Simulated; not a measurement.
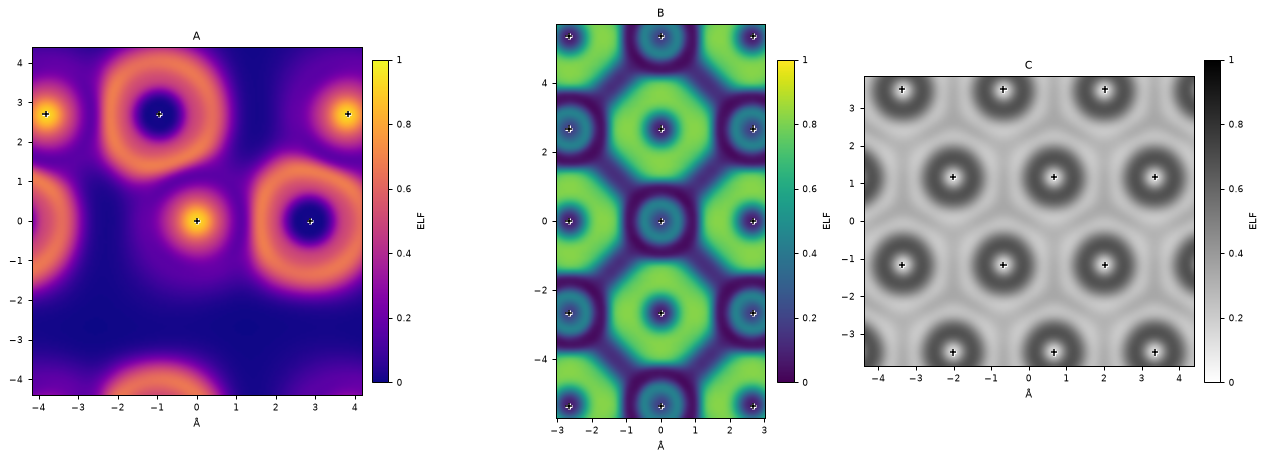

The ELF of 3 systems, each on a plane through atoms (crosses mark nuclei in the plane).

Theory: DFT, PBEsol, PAW with the program's default frozen-core files, scalar-relativistic; relaxation of cell and atoms.

System 1: CdTe, the (110) plane of the conventional cell. Space group P6₃mc; a structure from a database of computed crystals, not necessarily the ambient phase; computed pressure about −2 GPa in this cell.

System 2: MgSe, the (010) plane of the conventional cell. Space group Fm-3m; computed pressure about 4 GPa in this cell.

```xyz
8
Lattice="5.3505 0.0000 0.0000 0.0000 5.3505 0.0000 0.0000 0.0000 5.3505" Properties=species:S:1:pos:R:3 pbc="T T T"
Mg    0.0000    0.0000    0.0000
Mg    2.6753    2.6753    0.0000
Mg    2.6753    0.0000    2.6753
Mg    0.0000    2.6753    2.6753
Se    2.6753    0.0000    0.0000
Se    0.0000    2.6753    0.0000
Se    0.0000    0.0000    2.6753
Se    2.6753    2.6753    2.6753
```

System 3: Ru, the (001) plane of the conventional cell. Space group P6₃/mmc; computed without spin polarisation.

```
CELL_PARAMETERS angstrom
2.69026 0.00000 0.00000
-1.34513 2.32984 0.00000
0.00000 0.00000 4.25113
ATOMIC_POSITIONS crystal
Ru 0.33333 0.66667 0.25000
Ru 0.66667 0.33333 0.75000
```

**Match each panel to its system.**

Panel A is system 1, CdTe: the plane holds Cd and Te. Cd–Te (2.86 Å): the ELF is about 0.50 at the midpoint and 0.15 at its lowest between the atoms. Panel B is system 2, MgSe: the plane holds Mg and Se. Mg–Se (2.68 Å): the ELF is about 0.75 at the midpoint; a closed-shell, largely ionic contact. Panel C is system 3, Ru: the plane holds Ru. Ru–Ru (2.69 Å): the ELF is about 0.30 at the midpoint.

Time and hardware: 3 timed runs behind this (PBEsol relaxation; inputs of 2 to 4 atoms) needed 2.9 to 21 s of wall time each, on one thread of Intel Xeon 6975P-C (Granite Rapids). Launch command of the longest: `dft run input.yaml --threads 1 --pin off --max-ram 3072MiB --backend cpu --events-out ev --progress --plain --runs-dir out`. The hosts were shared, and the program was a development build.
